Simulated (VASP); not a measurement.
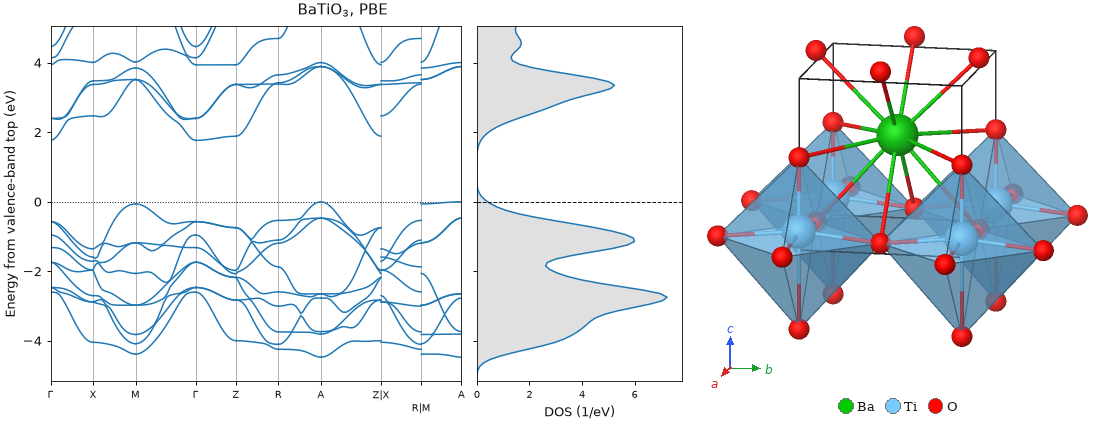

Band structure and density of states, beside the structure. Energies are counted from the top of the valence band. The DOS curve is built from the levels of the k mesh with Gaussians 0.55 eV wide, which also blur the band edges; ripples of that width can come from the mesh.

Input of the run:

POSCAR:
```
BaTiO3                                  
1.0
    3.9965374438      0.0000000000      0.0000000000
    0.0000000000      3.9965374438      0.0000000000
    0.0000000000      0.0000000000      4.2194901027
  Ba              Ti              O             
     1     1     3
Direct
     0.5000000000000000    0.5000000000000000    0.5897714823185041
     0.0000000000000000    0.0000000000000000    0.1086709239354562
     0.0000000000000000    0.5000000000000000    0.0612164646736844
     0.5000000000000000    0.0000000000000000    0.0612164646736844
     0.0000000000000000    0.0000000000000000    0.5391216543986843
```

INCAR.step1:
```
SYSTEM = BaTiO3
  PREC = Accurate
  ENCUT = 600
  EDIFF = 1E-6
  ISMEAR = 0
  SIGMA = 0.02
  LREAL = .FALSE.
  LASPH = .TRUE.
  NELM = 120
  ALGO = Normal
  ISIF = 2
  LWAVE = .FALSE.
  LCHARG = .TRUE.
  LMAXMIX = 4
  GGA = PE
  NBANDS = 28
  KPAR = 4
```

KPOINTS.step1:
```
regular mesh
0
G
  8 8 8
  0 0 0
```

INCAR.step2:
```
SYSTEM = BaTiO3
  PREC = Accurate
  ENCUT = 600
  EDIFF = 1E-6
  ISMEAR = 0
  SIGMA = 0.05
  LREAL = .FALSE.
  LASPH = .TRUE.
  NELM = 120
  ALGO = Normal
  ISIF = 2
  LWAVE = .FALSE.
  LCHARG = .FALSE.
  LMAXMIX = 4
  GGA = PE
  NBANDS = 28
  KPAR = 4
  ICHARG = 11
```

KPOINTS.step2:
```
path GXMGZRAZ,XR,MA
20
line-mode
reciprocal
 0.0000000000  0.0000000000  0.0000000000  G
 0.0000000000  0.5000000000  0.0000000000  X

 0.0000000000  0.5000000000  0.0000000000  X
 0.5000000000  0.5000000000  0.0000000000  M

 0.5000000000  0.5000000000  0.0000000000  M
 0.0000000000  0.0000000000  0.0000000000  G

 0.0000000000  0.0000000000  0.0000000000  G
 0.0000000000  0.0000000000  0.5000000000  Z

 0.0000000000  0.0000000000  0.5000000000  Z
 0.0000000000  0.5000000000  0.5000000000  R

 0.0000000000  0.5000000000  0.5000000000  R
 0.5000000000  0.5000000000  0.5000000000  A

 0.5000000000  0.5000000000  0.5000000000  A
 0.0000000000  0.0000000000  0.5000000000  Z

 0.0000000000  0.5000000000  0.0000000000  X
 0.0000000000  0.5000000000  0.5000000000  R

 0.5000000000  0.5000000000  0.0000000000  M
 0.5000000000  0.5000000000  0.5000000000  A
```

System: BaTiO3, space group P4mm, 5 atoms in the cell.

Method: PBE, VASP PAW PBE potentials, release 64 (Ba_sv, Ti_sv, O), no spin polarisation, no spin-orbit coupling, 8×8×8 k mesh, 600 eV cutoff, Gaussian smearing of 0.02 eV (VASP 6.6.1).

**Metal, semiconductor or insulator, and what is the gap?**

The bands leave a gap. The gap along this path is 1.77 eV and indirect, from the valence-band top at A to the conduction-band bottom at Γ; the smallest direct gap is 2.34 eV, at Γ. At M the top valence band lies only 0.06 eV lower.

**Where is the tallest peak of the filled states in the window?**

Within the window shown, the tallest peak of the filled states lies 2.7 eV under the valence-band top, at about 7.2 states per eV and cell.

**How many bands meet at the valence-band top?**

The top valence level at A is a single band, not degenerate (spin aside).

LDA, GGA and most meta-GGA functionals understate gaps. The cell was derived from a database entry in an earlier step, so it needn't be the measured one.

Run time: the PBE band structure behind this (5 atoms in its input) took 67 s of wall time on 4 MPI ranks of Intel Xeon Platinum 8488C (Sapphire Rapids). Command: `mpirun -np 4 vasp_std > vasp.out`. The host was shared with other jobs, which can slow a run.
